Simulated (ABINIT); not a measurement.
## Berry calculation of MgTe

MgTe (4 atoms in the cell), computed with Kohn-Sham DFT of a periodic cell, PBE, PseudoDojo NC SR PBE v0.4.1 standard, no spin polarisation (ABINIT 10.8.3).

The structure derives from an entry of the Crystallography Open Database.

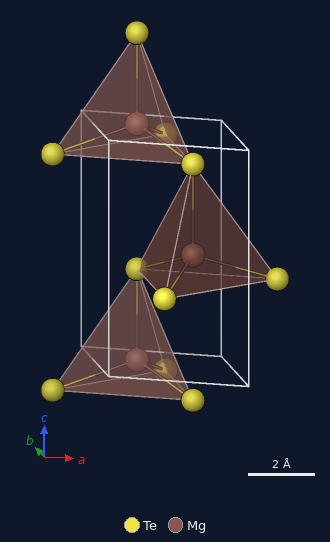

The structure (polyhedral view of the cell of the calculation, seen slightly off an axis; polyhedra are completed across the faces of the cell).

The input:
```
# Pseudopotentials
pp_dirpath "./"
pseudos "Te.upf, Mg.upf"

# Structure
acell 4.52 4.52 7.33 Angstrom
rprim
     1.0000000000     0.0000000000     0.0000000000
    -0.5000000000     0.8660254038     0.0000000000
     0.0000000000     0.0000000000     1.0000000000
ntypat 2
znucl 52 12
natom 4
typat 1 1 2 2
xred
            2/3            1/3   0.8850000000
            1/3            2/3   0.3850000000
            2/3            1/3            1/2
            1/3            2/3            0.0

# Plane-wave basis
ecut 40.0

# k points
kptopt 3
ngkpt 5 5 3
nshiftk 1
shiftk 0.0 0.0 0.0
istwfk *1

# Exchange and correlation
ixc 11

# Bands and occupations
nband 26
occopt 1

# SCF cycle
nstep 80
diemac 6.0
tolvrs 1.0e-13

# Output
iomode 3
prteig 0
prtebands 0
prtwf 0
prtden 0

# Berry phase
berryopt -1
rfdir 1 1 1
```

Command:
```bash
abinit run.abi > log 2>&1
```

Output:
```
.Version 10.8.3 of ABINIT
 Symmetries : space group P6_3 m c (#186); Bravais hP (primitive hexag.)
================================================================================
 Values of the parameters that define the memory need of the present run
     intxc =       0    ionmov =       0      iscf =       7    lmnmax =       6
     lnmax =       6     mgfft =      80  mpssoang =       3    mqgrid =    3944
     natom =       4  nloc_mem =       1    nspden =       1   nspinor =       1
    nsppol =       1      nsym =      12    n1xccc =    2501    ntypat =       2
    occopt =       1   xclevel =       2
       mpw =       10595          nfft =      200000          nkpt =          75
================================================================================
================================================================================

--------------------------------------------------------------------------------
------------- Echo of variables that govern the present computation ------------
--------------------------------------------------------------------------------
 -outvars: echo values of preprocessed input variables --------
            acell      8.5415620891E+00  8.5415620891E+00  1.3851692503E+01 Bohr
              amu      1.27600000E+02  2.43050000E+01
         berryopt          -1
           diemac      6.00000000E+00
             ecut      4.00000000E+01 Hartree
                       outvar_i_n : Printing only first  50 k-points.
              ixc          11
                       outvar_i_n : Printing only first  50 k-points.
           kptopt           3
         kptrlatt        5    0    0      0    5    0      0    0    3
          kptrlen      4.15550775E+01
            natom           4
            nband          26
            ngfft          50      50      80
             nkpt          75
            nstep          80
             nsym          12
           ntypat           2
           prtden           0
        prtebands           0
           prteig           0
            prtwf           0
            rprim      1.0000000000E+00  0.0000000000E+00  0.0000000000E+00
                      -5.0000000000E-01  8.6602540380E-01  0.0000000000E+00
                       0.0000000000E+00  0.0000000000E+00  1.0000000000E+00
          spgroup         186
           tolvrs      1.00000000E-13
            typat      1  1  2  2
                       outvars : Printing only first  50 k-points.
           xangst      2.2600000000E+00  1.3048116084E+00  6.4870500000E+00
                      -8.3636801188E-17  2.6096232168E+00  2.8220500000E+00
                       2.2600000000E+00  1.3048116084E+00  3.6650000000E+00
                      -8.3636801188E-17  2.6096232168E+00  0.0000000000E+00
            xcart      4.2707810446E+00  2.4657365858E+00  1.2258747865E+01
                      -1.5805064829E-16  4.9314731715E+00  5.3329016136E+00
                       4.2707810446E+00  2.4657365858E+00  6.9258462515E+00
                      -1.5805064829E-16  4.9314731715E+00  0.0000000000E+00
             xred      6.6666666667E-01  3.3333333333E-01  8.8500000000E-01
                       3.3333333333E-01  6.6666666667E-01  3.8500000000E-01
                       6.6666666667E-01  3.3333333333E-01  5.0000000000E-01
                       3.3333333333E-01  6.6666666667E-01  0.0000000000E+00
            znucl       52.00000   12.00000

================================================================================

 chkinp: Checking input parameters for consistency.

================================================================================
== DATASET  1 ==================================================================

--- !DatasetInfo
iteration_state: {dtset: 1, }
dimensions: {natom: 4, nkpt: 75, mband: 26, nsppol: 1, nspinor: 1, nspden: 1, mpw: 10595, }
cutoff_energies: {ecut:  40.0, pawecutdg:  -1.0, }
electrons: {nelect:   5.20000000E+01, charge:   0.00000000E+00, occopt:   1.00000000E+00, tsmear:   1.00000000E-02, }
meta: {optdriver: 0, ionmov: 0, optcell: 0, iscf: 7, paral_kgb: 0, }
...

 Exchange-correlation functional for the present dataset will be:
  GGA: Perdew-Burke-Ernzerhof functional - ixc=11
  J.P.Perdew, K.Burke, M.Ernzerhof, PRL 77, 3865 (1996)

 Real(R)+Recip(G) space primitive vectors, cartesian coordinates (Bohr,Bohr^-1):
 R(1)=  8.5415621  0.0000000  0.0000000  G(1)=  0.1170746  0.0675931  0.0000000
 R(2)= -4.2707810  7.3972098  0.0000000  G(2)=  0.0000000  0.1351861  0.0000000
 R(3)=  0.0000000  0.0000000 13.8516925  G(3)=  0.0000000  0.0000000  0.0721933
 Unit cell volume ucvol=  8.7520155E+02 bohr^3
 Angles (23,13,12)=  9.00000000E+01  9.00000000E+01  1.20000000E+02 degrees

 getcut: wavevector=  0.0000  0.0000  0.0000  ngfft=  50  50  80
         ecut(hartree)=     40.000   => boxcut(ratio)=   2.02858

--- Pseudopotential description ------------------------------------------------
- pspini: atom type   1  psp file is ./Te.upf
  52.00000  16.00000  171031                  znucl, zion, pspdat
12 -101130 2 -1 1294                          pspcod,pspxc,lmax,lloc,mmax
     nproj     2     2     2

- pspini: atom type   2  psp file is ./Mg.upf
  12.00000  10.00000  171031                  znucl, zion, pspdat
12 -101130 1 -1 1510                          pspcod,pspxc,lmax,lloc,mmax
     nproj     2     2     0

   4.77931301E+03                                ecore*ucvol(ha*bohr**3)
--------------------------------------------------------------------------------

  initberry: for direction 1, nkstr =   5, nstr =     15
  initberry: for direction 2, nkstr =   5, nstr =     15
  initberry: for direction 3, nkstr =   3, nstr =     25

================================================================================

--- !BeginCycle
iteration_state: {dtset: 1, }
solver: {iscf: 7, nstep: 80, nline: 4, wfoptalg: 0, }
tolerances: {tolvrs: 1.00E-13, }
...

     iter   Etot(hartree)      deltaE(h)  residm     vres2
 ETOT  1  -326.36018785907    -3.264E+02 1.170E+00 4.136E+01
 ETOT  2  -328.60174102074    -2.242E+00 6.342E-03 3.289E+02
 ETOT  3  -328.62113854690    -1.940E-02 2.358E-05 1.471E+02
 ETOT  4  -328.63591364986    -1.478E-02 2.736E-05 4.685E+00
 ETOT  5  -328.63629945726    -3.858E-04 4.487E-07 1.091E+00
 ETOT  6  -328.63640628365    -1.068E-04 3.486E-07 7.362E-03
 ETOT  7  -328.63640660033    -3.167E-07 3.082E-09 3.871E-03
 ETOT  8  -328.63640699233    -3.920E-07 1.461E-09 2.652E-05
 ETOT  9  -328.63640699284    -5.129E-10 3.914E-11 1.947E-05
 ETOT 10  -328.63640699489    -2.052E-09 6.657E-12 5.983E-08
 ETOT 11  -328.63640699490    -3.183E-12 6.278E-14 4.166E-09
 ETOT 12  -328.63640699491    -1.830E-11 1.121E-15 1.120E-10
 ETOT 13  -328.63640699489     2.120E-11 1.279E-17 2.766E-12
 ETOT 14  -328.63640699489     4.206E-12 4.904E-19 1.686E-13
 ETOT 15  -328.63640699490    -1.131E-11 3.383E-20 9.891E-15

 At SCF step   15       vres2   =  9.89E-15 < tolvrs=  1.00E-13 =>converged.

 Computing the polarization (Berry phase) for reciprocal vector:
  0.20000  0.00000  0.00000 (in reduced coordinates)
  0.02341  0.01352  0.00000 (in cartesian coordinates - atomic units)
 Number of strings:    15
 Number of k points in string:    5

 Summary of the results
 Electronic Berry phase    -4.420802895E-13
            Ionic phase     1.776356839E-15
            Total phase    -4.403039327E-13
    Remapping in [-1,1]    -4.403039327E-13

           Polarization    -3.721451988E-15 (a.u. of charge)/bohr^2
           Polarization    -2.129220058E-13 C/m^2

 Computing the polarization (Berry phase) for reciprocal vector:
  0.00000  0.20000  0.00000 (in reduced coordinates)
  0.00000  0.02704  0.00000 (in cartesian coordinates - atomic units)
 Number of strings:    15
 Number of k points in string:    5

 Summary of the results
 Electronic Berry phase    -6.039166316E-13
            Ionic phase    -1.776356839E-15
            Total phase    -6.056929884E-13
    Remapping in [-1,1]    -6.056929884E-13

           Polarization    -5.119321470E-15 (a.u. of charge)/bohr^2
           Polarization    -2.929007816E-13 C/m^2

 Computing the polarization (Berry phase) for reciprocal vector:
  0.00000  0.00000  0.33333 (in reduced coordinates)
  0.00000  0.00000  0.02406 (in cartesian coordinates - atomic units)
 Number of strings:    25
 Number of k points in string:    3

 Summary of the results
 Electronic Berry phase    -8.617011952E-01
            Ionic phase    -6.800000000E-01
            Total phase    -1.541701195E+00
    Remapping in [-1,1]     4.582988048E-01

           Polarization     7.253431077E-03 (a.u. of charge)/bohr^2
           Polarization     4.150033640E-01 C/m^2

 Polarization in cartesian coordinates (a.u.):
 (the sum of the electronic and ionic Berry phase has been folded into [-1, 1])
     Electronic berry phase:       -0.136752562E-14  -0.510430769E-14  -0.136380243E-01
     Ionic:                         0.260046310E-16  -0.150137807E-16  -0.107622649E-01
     Total:                        -0.134152099E-14  -0.511932147E-14   0.725343108E-02

 Polarization in cartesian coordinates (C/m^2):
 (the sum of the electronic and ionic Berry phase has been folded into [-1, 1])
     Electronic berry phase:       -0.782426585E-13  -0.292041772E-12  -0.780296372E+00
     Ionic:                         0.148784889E-14  -0.859009955E-15  -0.615760470E+00
     Total:                        -0.767548097E-13  -0.292900782E-12   0.415003364E+00

 Cartesian components of stress tensor (hartree/bohr^3)
  sigma(1 1)= -9.70876421E-05  sigma(3 2)=  0.00000000E+00
  sigma(2 2)= -9.70876423E-05  sigma(3 1)=  0.00000000E+00
  sigma(3 3)= -4.87822882E-05  sigma(2 1)=  0.00000000E+00

--- !ResultsGS
iteration_state: {dtset: 1, }
comment   : Summary of ground state results
lattice_vectors:
- [  8.5415621,   0.0000000,   0.0000000, ]
- [ -4.2707810,   7.3972098,   0.0000000, ]
- [  0.0000000,   0.0000000,  13.8516925, ]
lattice_lengths: [   8.54156,    8.54156,   13.85169, ]
lattice_angles: [ 90.000,  90.000, 120.000, ] # degrees, (23, 13, 12)
lattice_volume:   8.7520155E+02
convergence: {deltae: -1.131E-11, res2:  9.891E-15, residm:  3.383E-20, diffor: null, }
etotal    :  -3.28636407E+02
entropy   :   0.00000000E+00
fermie    :   7.69270713E-02
cartesian_stress_tensor: # hartree/bohr^3
- [ -9.70876421E-05,   0.00000000E+00,   0.00000000E+00, ]
- [  0.00000000E+00,  -9.70876423E-05,   0.00000000E+00, ]
- [  0.00000000E+00,   0.00000000E+00,  -4.87822882E-05, ]
pressure_GPa:   2.3827E+00
xred      :
- [  6.6667E-01,   3.3333E-01,   8.8500E-01, Te]
- [  3.3333E-01,   6.6667E-01,   3.8500E-01, Te]
- [  6.6667E-01,   3.3333E-01,   5.0000E-01, Mg]
- [  3.3333E-01,   6.6667E-01,   0.0000E+00, Mg]
cartesian_forces: # hartree/bohr
- [ -5.04384598E-28,  -2.91206583E-28,  -4.56971721E-03, ]
- [  5.04384598E-28,   2.91206583E-28,  -4.56971721E-03, ]
- [ -5.04384598E-28,  -2.91206583E-28,   4.56971721E-03, ]
- [  5.04384598E-28,   2.91206583E-28,   4.56971721E-03, ]
force_length_stats: {min:   4.56971721E-03, max:   4.56971721E-03, mean:   4.56971721E-03, }
...

 Integrated electronic density in atomic spheres:
 ------------------------------------------------
 Atom  Sphere_radius  Integrated_density
    1        2.00000         11.99602324
    2        2.00000         11.99602324
    3        2.00000          8.29126816
    4        2.00000          8.29126816
================================================================================

 ----iterations are completed or convergence reached----

 Mean square residual over all n,k,spin=   99.764E-22; max=  33.828E-21
 reduced coordinates (array xred) for    4 atoms
       0.666666666667      0.333333333333      0.885000000000
       0.333333333333      0.666666666667      0.385000000000
       0.666666666667      0.333333333333      0.500000000000
       0.333333333333      0.666666666667      0.000000000000
 rms dE/dt=  3.6545E-02; max dE/dt=  6.3281E-02; dE/dt below (all hartree)
    1       0.000000000000      0.000000000000      0.063280635540
    2      -0.000000000000      0.000000000000      0.063280635540
    3       0.000000000000      0.000000000000     -0.063315999742
    4      -0.000000000000      0.000000000000     -0.063315999742

 cartesian coordinates (angstrom) at end:
    1      2.26000000000000     1.30481160839200     6.48705000000000
    2     -0.00000000000000     2.60962321678400     2.82205000000000
    3      2.26000000000000     1.30481160839200     3.66500000000000
    4     -0.00000000000000     2.60962321678400     0.00000000000000

 cartesian forces (hartree/bohr) at end:
    1     -0.00000000000000    -0.00000000000000    -0.00456971721164
    2      0.00000000000000     0.00000000000000    -0.00456971721164
    3     -0.00000000000000    -0.00000000000000     0.00456971721164
    4      0.00000000000000     0.00000000000000     0.00456971721164
 frms,max,avg= 2.6383275E-03 4.5697172E-03   0.000E+00  0.000E+00  1.277E-06 h/b

 cartesian forces (eV/Angstrom) at end:
    1     -0.00000000000000    -0.00000000000000    -0.23498430696410
    2      0.00000000000000     0.00000000000000    -0.23498430696410
    3     -0.00000000000000    -0.00000000000000     0.23498430696410
    4      0.00000000000000     0.00000000000000     0.23498430696410
 frms,max,avg= 1.3566825E-01 2.3498431E-01   0.000E+00  0.000E+00  6.564E-05 e/A
 length scales=  8.541562089103  8.541562089103 13.851692502904 bohr
              =  4.520000000000  4.520000000000  7.330000000000 angstroms
 Fermi (or HOMO) energy (hartree) =   0.07693   Average Vxc (hartree)=  -0.30789
 Eigenvalues (hartree) for nkpt=  75  k points:
 kpt#   1, nband= 26, wtk=  0.01333, kpt=  0.0000  0.0000  0.0000 (reduced coord)
  -2.68640   -2.68640   -1.46538   -1.46537   -1.46510   -1.46510   -1.46510   -1.46510
  -1.22005   -1.22005   -1.22005   -1.22005   -1.21973   -1.21973   -1.21955   -1.21955
  -1.21953   -1.21953   -0.30765   -0.28358   -0.04836    0.05287    0.05287    0.07134
   0.07134    0.07693
 prteigrs : prtvol=0 or 1, do not print more k-points.

--- !EnergyTerms
iteration_state     : {dtset: 1, }
comment             : Components of total free energy in Hartree
kinetic             :  1.81744173904445E+02
hartree             :  1.09548273982332E+02
xc                  : -6.51795659211032E+01
Ewald energy        : -1.56475161681821E+02
psp_core            :  5.46081415500950E+00
local_psp           : -3.08827131227397E+02
non_local_psp       : -9.49078102063661E+01
total_energy        : -3.28636406994900E+02
total_energy_eV     : -8.94265220522964E+03
band_energy         : -5.36823663260247E+01
...

 Cartesian components of stress tensor (hartree/bohr^3)
  sigma(1 1)= -9.70876421E-05  sigma(3 2)=  0.00000000E+00
  sigma(2 2)= -9.70876423E-05  sigma(3 1)=  0.00000000E+00
  sigma(3 3)= -4.87822882E-05  sigma(2 1)=  0.00000000E+00

-Cartesian components of stress tensor (GPa)         [Pressure=  2.3827E+00 GPa]
- sigma(1 1)= -2.85641705E+00  sigma(3 2)=  0.00000000E+00
- sigma(2 2)= -2.85641705E+00  sigma(3 1)=  0.00000000E+00
- sigma(3 3)= -1.43522447E+00  sigma(2 1)=  0.00000000E+00

== END DATASET(S) ==============================================================
================================================================================

 -outvars: echo values of variables after computation  --------
            acell      8.5415620891E+00  8.5415620891E+00  1.3851692503E+01 Bohr
           etotal     -3.2863640699E+02
            fcart     -5.0438459758E-28 -2.9120658318E-28 -4.5697172116E-03
                       5.0438459758E-28  2.9120658318E-28 -4.5697172116E-03
                      -5.0438459758E-28 -2.9120658318E-28  4.5697172116E-03
                       5.0438459758E-28  2.9120658318E-28  4.5697172116E-03
            rprim      1.0000000000E+00  0.0000000000E+00  0.0000000000E+00
                      -5.0000000000E-01  8.6602540380E-01  0.0000000000E+00
                       0.0000000000E+00  0.0000000000E+00  1.0000000000E+00
           strten     -9.7087642085E-05 -9.7087642306E-05 -4.8782288228E-05
                       0.0000000000E+00  0.0000000000E+00  0.0000000000E+00
           xangst      2.2600000000E+00  1.3048116084E+00  6.4870500000E+00
                      -8.3636801188E-17  2.6096232168E+00  2.8220500000E+00
                       2.2600000000E+00  1.3048116084E+00  3.6650000000E+00
                      -8.3636801188E-17  2.6096232168E+00  0.0000000000E+00
             xred      6.6666666667E-01  3.3333333333E-01  8.8500000000E-01
                       3.3333333333E-01  6.6666666667E-01  3.8500000000E-01
                       6.6666666667E-01  3.3333333333E-01  5.0000000000E-01
                       3.3333333333E-01  6.6666666667E-01  0.0000000000E+00
 Calculation completed.
```

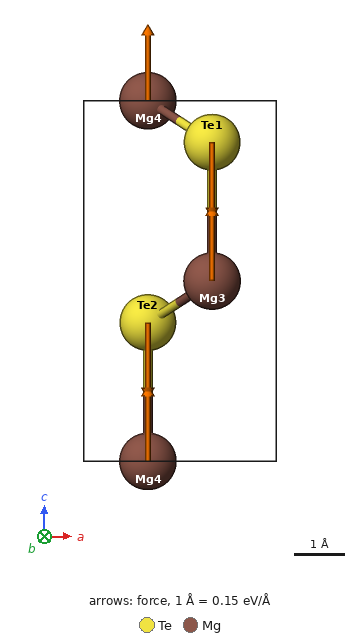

Forces on the atoms as orange arrows (ball-and-stick view of the cell of the calculation, along the b axis; atoms are numbered from 1 in the order of the input). The largest act on Te1, Te2 (0.23 eV/Å); Mg3, Mg4 (0.23 eV/Å). The geometry is not a stationary point of this energy.

Summary:

```csv
quantity,value
outcome,converged
space group (tolerance 0.01 Å),P6₃mc (186)
electrons treated,52
free energy,−8942.6522 eV
Fermi energy of the self-consistent step,2.093 eV
pressure,2.38 GPa
largest force (length of the vector),0.235 eV/Å
hardware,"1 thread of Arm Neoverse V1, 24 GiB of memory available, shared host"
wall time,17 min
peak memory,0.46 GiB
```
